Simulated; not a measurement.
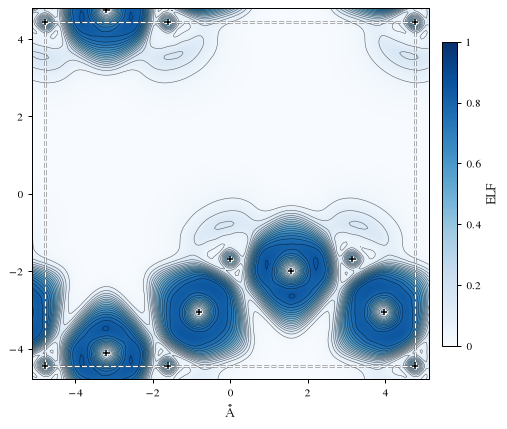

The ELF on a plane through atoms (crosses mark nuclei in the plane).

All numbers below come from an electronic-structure code, DFT r2SCAN, scalar-relativistic, plane waves, PAW.

Candidates:
A. Al3GaN4, a = 4.40 Å, b = 4.40 Å, c = 4.40 Å, α = 90.00°, β = 90.00°, γ = 90.00°. Space group P-43m; a cell that goes back to a database of computed crystals (as listed there, or changed since), not necessarily the ambient phase.
B. SiO2, a = 5.25 Å, b = 9.55 Å, c = 8.88 Å, α = 90.00°, β = 90.00°, γ = 90.00°. Space group Imma; a cell that goes back to a database of computed crystals (as listed there, or changed since), not necessarily the ambient phase.

> Which system is this?

Candidate B: SiO2 on the (100) plane of the conventional cell, which holds Si and O. Si–O (1.61 Å): the ELF peaks at about 0.85 between the atoms: a polar covalent bond.

Run times: of two timed runs behind this (r2SCAN single point; inputs of 8 to 12 atoms), the shorter took 14 s of wall time and the longer 17 s, on 2 threads of AMD EPYC 9R45 (Zen 5) or Intel Xeon at 2.5 GHz (Skylake/Cascade Lake). The hosts were shared with other jobs. The program was a development build.
